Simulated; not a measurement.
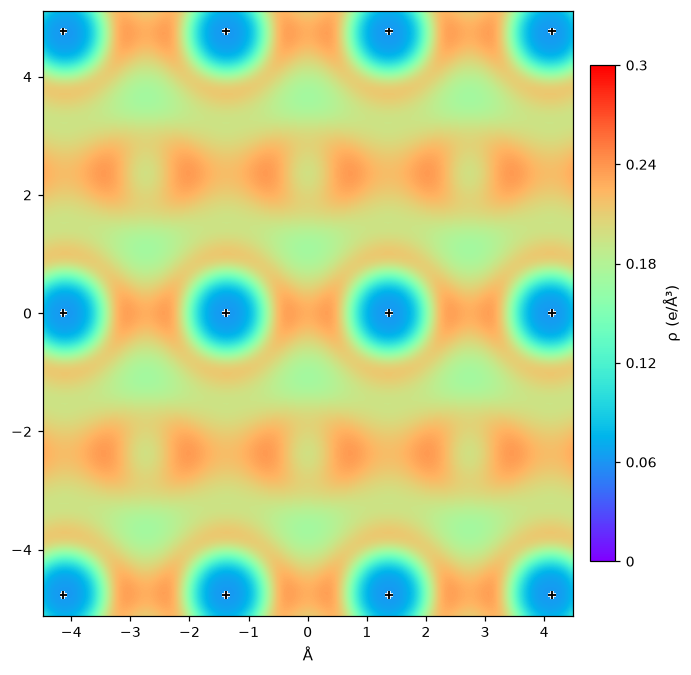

The valence pseudo-density on a plane through atoms (crosses mark nuclei in the plane).

Method: Kohn-Sham DFT of a periodic cell, HSE06, built-in PAW.

Candidates:
A. CuPt, a = 2.76 Å, b = 2.76 Å, c = 12.90 Å, α = 90.00°, β = 90.00°, γ = 120.00°. Space group R-3m; a structure from a database of computed crystals, not necessarily the ambient phase; computed pressure about −6 GPa in this cell.
B. AlAu, a = 3.16 Å, b = 3.16 Å, c = 3.16 Å, α = 90.00°, β = 90.00°, γ = 90.00°. Space group Pm-3m; a structure from a database of computed crystals, not necessarily the ambient phase; computed pressure about 5 GPa in this cell.
C. Al, a = 2.76 Å, b = 2.76 Å, c = 4.77 Å, α = 90.00°, β = 90.00°, γ = 120.00°. Space group P6₃/mmc; a structure from a database of computed crystals, not necessarily the ambient phase; computed pressure about 5 GPa in this cell.

> Which system is this?

Candidate C: Al on the (100) plane of the conventional cell, which holds Al. Al–Al (2.76 Å): the density is about 0.23 e/Å³ at the midpoint.

Timing: 3 timed runs behind this (HSE06 single point; inputs of 2 atoms) needed 11 to 34 s of wall time each, on one NVIDIA H100 GPU, with 2 threads of AMD EPYC 7R13 (Zen 3). The hosts were shared with other jobs. The program was a development build.
